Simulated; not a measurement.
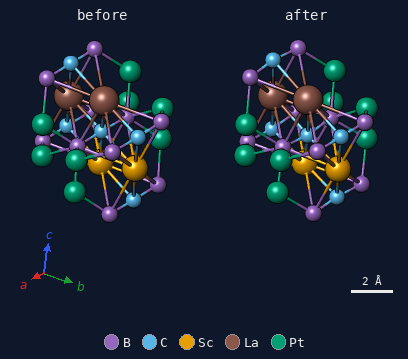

The structure of a crystal of La2Sc3B10Pt10C5 (set up in P1) before (left) and after (right) a relaxation, at one scale.

A ball-and-stick model of the atoms within 4.2 Å of the atom that moves most (axes of the cell of the calculation (origin shifted)), seen slightly off an axis.

Computed with DFT PBE, scalar-relativistic, plane waves, PAW. (plane-wave cutoff 420 eV; k-point mesh 4 × 4 × 4; occupations gaussian; smearing width 0.05 eV; no spin polarisation; cell and atoms relaxed; force threshold 0.03 eV/Å; at most 45 steps)

Question: What changed between the two?

Answer: The largest moves relative to the cell, 0.24 Å, are those of C and Sc atoms. Largest moves by element: C 0.24 Å, Sc 0.24 Å, B 0.09 Å, Pt 0.08 Å, La 0.06 Å. The volume changes by +0.1 %, with a 8.070 → 8.067 Å (0.0 %), b = c 8.070 → 8.088 Å (+0.2 %), α 96.5° → 96.3°, β 116.3° → 116.4°, γ 116.3° → 116.6°. Near-neighbour distances that change, for instance: C–Sc 2.699 → 2.366 Å, C–Sc 2.721 → 2.446 Å, B–Sc 3.135 → 2.867 Å, C–Sc 2.636 → 2.890 Å. Bond angles that change, for instance: B–C–B 177.6° → 168.3°, La–C–La 91.8° → 84.8°, B–C–La 92.0° → 86.2°. The energy falls by 27.2 meV per atom in 5 accepted moves (6 points after the start). Largest force component: 2.1 eV/Å at the start, 0.008 eV/Å at the end. Pressure: 0.13 GPa at the start and 0.03 GPa at the end. The SCF was repeated once at an unchanged geometry on a basis and grid sized afresh for the cell, which shifted the energy by less than 0.05 meV per atom at most. The run took 7.9 min on 8 threads of Arm Neoverse V1 (shared host), peak memory 3.9 GiB.
